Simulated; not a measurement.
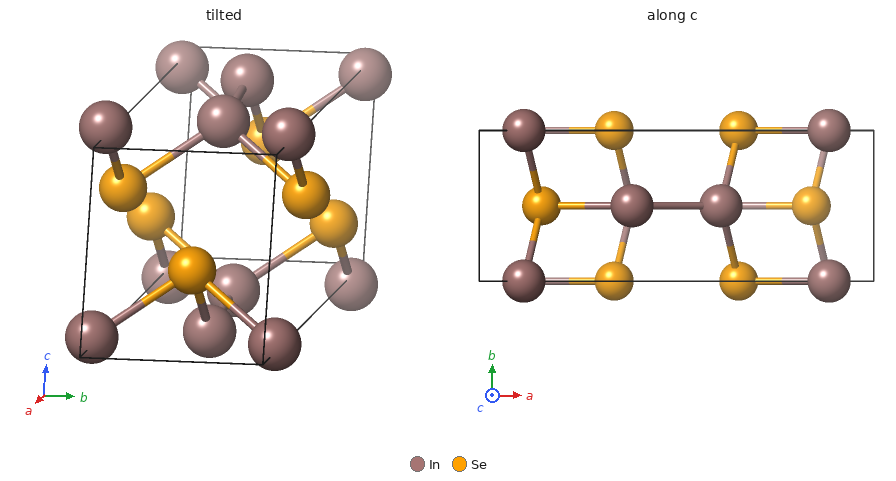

An orthographic ball-and-stick view of the structure, slightly off an axis and along the c axis. The wireframe shows the conventional unit cell.

InSe, space group C2/m (No. 12), a = 11.432 Å, b = 4.110 Å, c = 4.681 Å, α = 90.00°, β = 109.78°, γ = 90.00°. It goes back to a structure listed in the Materials Project. The cell was then strained or its atoms displaced on purpose. The program was used for an electronic-structure calculation on it.

This one geometry was computed with an electronic-structure code (DFT, plane waves, PAW) at three levels of theory: r2SCAN, HSE06 and PBE.

### Which level gives the highest pressure at this volume, and what does that say about its equilibrium volume?

Highest: PBE (4.3 GPa), which points to the largest equilibrium volume. Lowest, with the smallest volume: r2SCAN (2.8 GPa) and HSE06 (2.3 GPa). Levels within 0.5 GPa of each other can't be told apart.

### How does the band gap change with the level of theory?

PBE: a gap of 0.82 eV, indirect; r2SCAN: a gap of 1.19 eV, indirect; HSE06: a gap of 1.50 eV, indirect.

### Collect the results in a table.

| level | cutoff (eV) | k-mesh of the run's cell | gap (eV) | pressure (GPa) |
| --- | --- | --- | --- | --- |
| r2SCAN | 500 | 6×6×6 | 1.19 | 2.8 |
| HSE06 | 420 | 4×4×4 | 1.50 | 2.3 |
| PBE | 420 | 6×6×6 | 0.82 | 4.3 |

Gaps are taken on the k-mesh, the band path or extra points of each run.

Wall-clock times with 4 atoms in the input: PBE single point, 14 s; r2SCAN single point, 27 s; HSE06 single point, 7 min. They ran on 4 threads of Intel Xeon at 2.5 GHz (Skylake/Cascade Lake). Launch command: `dft run input.yaml --threads 4 --pin off --max-ram 4608MiB --backend cpu --events-out ev --progress --plain --runs-dir out`. This isn't a like-for-like benchmark. The hosts were shared, and the program was a development build.
